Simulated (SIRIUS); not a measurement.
## Energy of SbAs along an even scaling of the cell

System: SbAs (2 atoms in the cell).
Method: Kohn-Sham DFT of a periodic cell, PBEsol, dojo-sr-pbesol-0.4.1-standard, no spin polarisation (SIRIUS 7.12.0).

The 7 runs differ only in the geometry, by an even scaling of the cell at fixed fractional positions. The structure derives from a Materials Project entry.

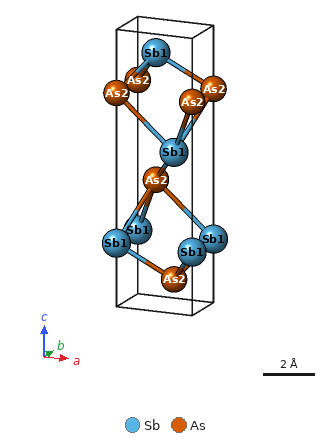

Figure 1. The structure of run 4 (ball-and-stick view of the cell 3 times as large as that of the calculation, set on its symmetry axes, seen slightly off an axis; atoms are numbered from 1 in the order of the input). An atom can appear more than once, as a periodic image.

### Input of run 4
```
{
  "control": {
    "processing_unit": "cpu",
    "verbosity": 2,
    "num_bands_to_print": 23,
    "print_forces": true,
    "print_stress": true
  },
  "parameters": {
    "electronic_structure_method": "pseudopotential",
    "xc_functionals": ["XC_GGA_X_PBE_SOL", "XC_GGA_C_PBE_SOL"],
    "gk_cutoff": 9.2,
    "pw_cutoff": 18.4,
    "ngridk": [8, 8, 8],
    "shiftk": [0, 0, 0],
    "smearing": "fermi_dirac",
    "smearing_width": 0.0018374661,
    "num_bands": 23,
    "num_mag_dims": 0,
    "num_dft_iter": 100,
    "energy_tol": 1e-08,
    "density_tol": 1e-06
  },
  "iterative_solver": {
    "type": "davidson",
    "min_tolerance": 1e-10
  },
  "mixer": {
    "type": "anderson",
    "beta": 0.7,
    "max_history": 8
  },
  "settings": {
    "tol_ne": 1e-10,
    "pseudo_grid_cutoff": 6.5
  },
  "unit_cell": {
    "lattice_vectors": [
      [3.84127298005, 2.21775998913, 7.023345343345],
      [-3.84127298005, 2.21775998913, 7.023345343345],
      [0.0, -4.435519978071, 7.023345343345]
    ],
    "atom_coordinate_units": "lattice",
    "atom_types": ["Sb", "As"],
    "atom_files": {
      "Sb": "Sb.json",
      "As": "As.json"
    },
    "atoms": {
      "Sb": [
        [0.77090159, 0.77090159, 0.77090159]
      ],
      "As": [
        [0.22910041, 0.22910041, 0.22910041]
      ]
    }
  }
}
```

Command:
```bash
upf_to_json Sb.upf
upf_to_json As.upf
OMP_NUM_THREADS=4 sirius.scf --input=sirius.json --output=out.json --task=0
```

Run 5 differs from it as follows:
```diff
-      [3.84127298005, 2.21775998913, 7.023345343345],
-      [-3.84127298005, 2.21775998913, 7.023345343345],
-      [0.0, -4.435519978071, 7.023345343345]
+      [3.866712615247, 2.232447569471, 7.069858919691],
+      [-3.866712615247, 2.232447569471, 7.069858919691],
+      [0.0, -4.464895138565, 7.069858919691]
```

### Results, with one run withheld

```tsv
run	volume per atom (Å³)	free energy per atom, from the lowest run given (meV)	pressure (GPa)
1	25.003	6.74	2.52
2	25.535	0.95	0.98
3	26.067	0.00	−0.40
4	26.599	3.42	−1.65
5	27.131	?	?
6	27.663	21.60	−3.76
7	28.194	35.59	−4.66
```

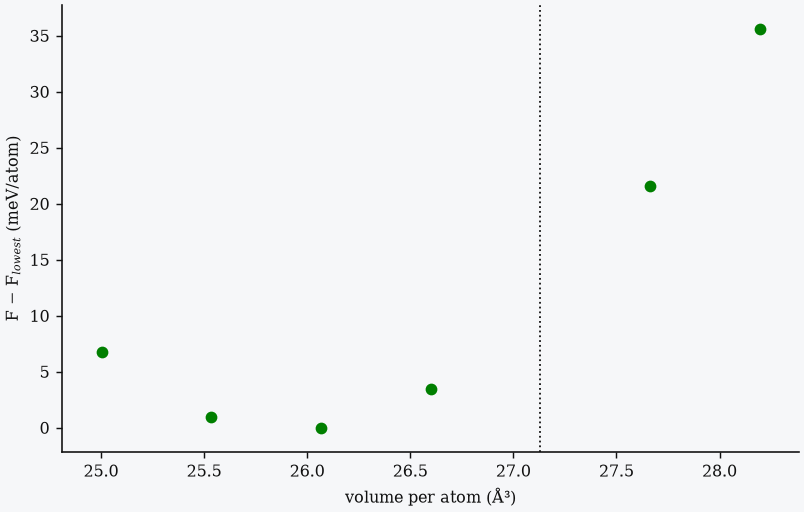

Figure 2. Free energy per atom of the runs given; the dotted line marks run 5.

What should run 5 give?

A cubic polynomial in V^(−2/3) (the Birch–Murnaghan form), fitted to the 6 runs given, misses them by under 0.01 meV per atom. With x = V^(−2/3) − 0.11259 Å⁻², it reads F = 2.2124 − 2968.9 x + 9.1515e+05 x² + 8.353e+05 x³ (meV per atom). At run 5 it gives 10.75 meV per atom, and the run itself gives 10.75. The slope of the fit gives a pressure −dF/dV of −2.76 GPa there, and the run prints −2.76 GPa. The fit has its minimum at 25.909 Å³ per atom, where V d²F/dV² gives 65.9 GPa. Cell shape and fractional positions are held, so this is the stiffness under even scaling; the relaxed bulk modulus wasn't computed.

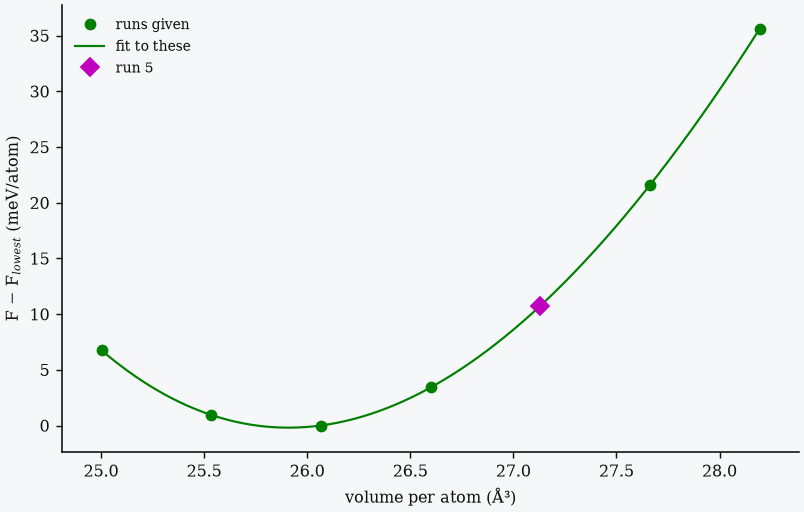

Figure 3. The fit and the withheld run.

### Some lines of the output (run 5)
```
[...]
[find] Efermi                         :       0.36278170
[find] Total energy                   :    -196.71530953 (Ha),    -393.43061906 (Ry)
[find] Free energy (E-TS)             :    -196.71536760 (Ha),    -393.43073521 (Ry)
[find] Efermi                         :       0.36278100
[find] Total energy                   :    -196.71530962 (Ha),    -393.43061924 (Ry)
[find] Free energy (E-TS)             :    -196.71536769 (Ha),    -393.43073538 (Ry)
[find] Efermi                         :       0.36278056
[find] Total energy                   :    -196.71530964 (Ha),    -393.43061927 (Ry)
[find] Free energy (E-TS)             :    -196.71536771 (Ha),    -393.43073541 (Ry)
[find] Efermi                         :       0.36278139
[find] Total energy                   :    -196.71530964 (Ha),    -393.43061928 (Ry)
[find] Free energy (E-TS)             :    -196.71536771 (Ha),    -393.43073542 (Ry)
[find] Efermi                         :       0.36278129
[find] Efermi                         :       0.36278126
```

Time and hardware: 7 timed runs behind this (PBEsol single point; inputs of 2 atoms) took 29 to 42 s of wall time each (median 39 s), on 4 threads of AMD EPYC 9R45 (Zen 5). The hosts were shared, so the times are rough.
